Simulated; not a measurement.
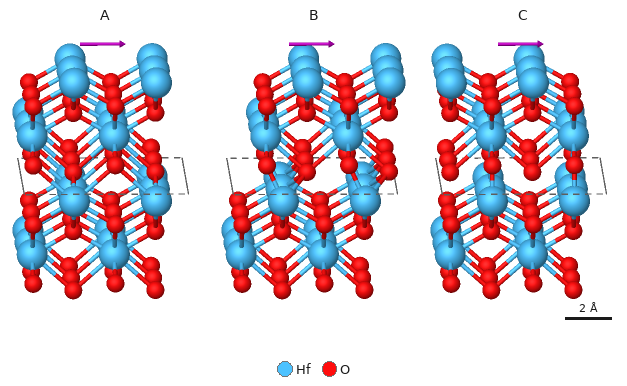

A crystal of HfO₂ (P4_2/nmc): the crystal above a cut along the (0 0 1) plane of the conventional cell (between a plane of Hf below and one of O above, 1.02 Å apart) is slid rigidly by fractions of an in-plane lattice vector 3.58 Å long (a generalised stacking fault). One cut stands in each cell, which starts 10.4 Å high; nothing is relaxed, and the dashed outline marks the cut, the arrow on top the direction of slip. Style: ball-and-stick. Shown: the layers on both sides of the cut, from the side, nearly along the cut plane.

Computed with an electronic-structure code, DFT r2SCAN, scalar-relativistic, plane waves, PAW. Settings: plane-wave cutoff 500 eV; k-point mesh 6 × 6 × 3; occupations gaussian; smearing width 0.05 eV; no spin polarisation. Energies (free energies at the smearing named) are counted from the relaxed crystal.

Order these geometries by energy, lowest first.

Answer. Lowest first: A (the slip 0.00, 0 mJ/m²), B (the slip 0.30, 2764 mJ/m²), C (the slip 0.50, 6727 mJ/m²). Over the whole scan: the curve starts and ends at zero, since a full lattice vector restores the crystal. Its highest computed point is 6727 mJ/m² at slip 0.50, which the unstable stacking-fault energy of this rigid path equals or slightly exceeds. No local minimum shows among the points, so there is no metastable fault on this line. The path is symmetric about half-way. Relaxation across the fault would lower the values.

Timing: 6 of the runs behind this (r2SCAN single point; inputs of 12 atoms) needed 16 to 53 s of wall time each (median 39 s), on 2 threads of virtual AMD Turin (Zen 5). Launch command: `dft run input.yaml --threads 2 --pin off --max-ram 5120MiB --backend cpu --events-out ev --progress --plain --runs-dir out`. The hosts were shared with other jobs. The program was a development build.
